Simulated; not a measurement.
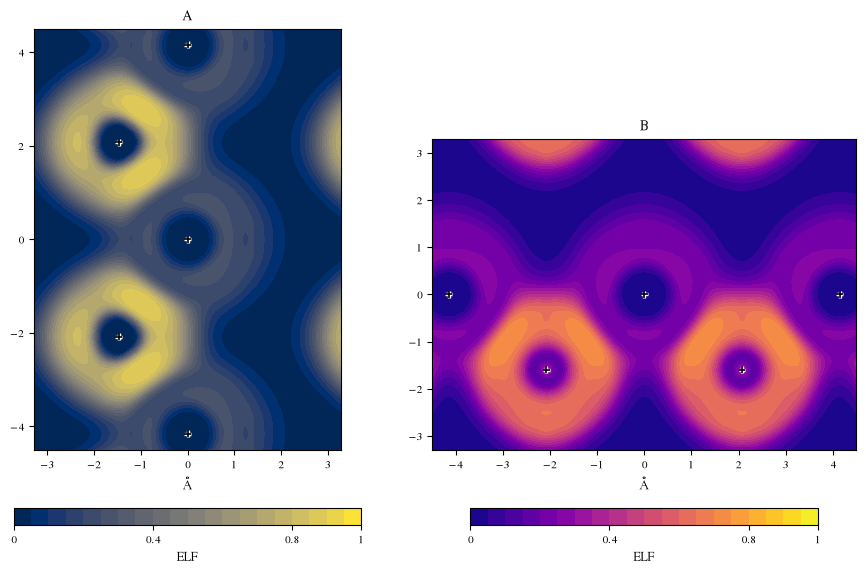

The ELF of 2 systems, each on a plane through atoms (crosses mark nuclei in the plane).

Theory: DFT PBEsol, scalar-relativistic, plane waves, PAW.

System 1: InGaAs₂, the (100) plane of the conventional cell. Space group P-4m2; a structure from a database of computed crystals, not necessarily the ambient phase.

```yaml
crystal:
  lattice:
    - [4.14412, 0.00000, 0.00000]
    - [0.00000, 4.14412, 0.00000]
    - [0.00000, 0.00000, 5.90400]
  atoms:
    - { symbol: In, position: [0.00000, 0.00000, 0.50000] }
    - { symbol: Ga, position: [0.50000, 0.50000, 0.00000] }
    - { symbol: As, position: [0.50000, 0.00000, 0.76971] }
    - { symbol: As, position: [0.00000, 0.50000, 0.23029] }
```

System 2: InP, the (101) plane of the conventional cell. Space group F-43m.

```
In P
1.0
     5.87818    0.00000    0.00000
     0.00000    0.00000   -5.87818
     0.00000    5.87818    0.00000
In P
4 4
Direct
  0.50000 0.50000 0.00000
  0.00000 0.50000 0.50000
  0.00000 0.00000 0.00000
  0.50000 0.00000 0.50000
  0.75000 0.75000 0.25000
  0.25000 0.75000 0.75000
  0.25000 0.25000 0.25000
  0.75000 0.25000 0.75000
```

Which map belongs to which system?

Panel A is system 2, InP: the plane holds In and P. In–P (2.55 Å): the ELF peaks at about 0.90 in the valence shell of P, 0.9 Å from its nucleus, and is about 0.55 at the midpoint. Panel B is system 1, InGaAs₂: the plane holds In and As. In–As (2.61 Å): the ELF peaks at about 0.75 between the atoms.

Run times: of two timed runs behind this (PBEsol cell relaxation; inputs of 2 to 4 atoms), the shorter needed 15 s of wall time and the longer 3.7 min, on one thread of Arm Neoverse N1 or Arm Neoverse V1. Launch command of the longer: `dft run input.yaml --threads 1 --pin off --max-ram 2560MiB --backend cpu --events-out ev --progress --plain --runs-dir out`. The hosts were shared with other jobs. The program was a development build.
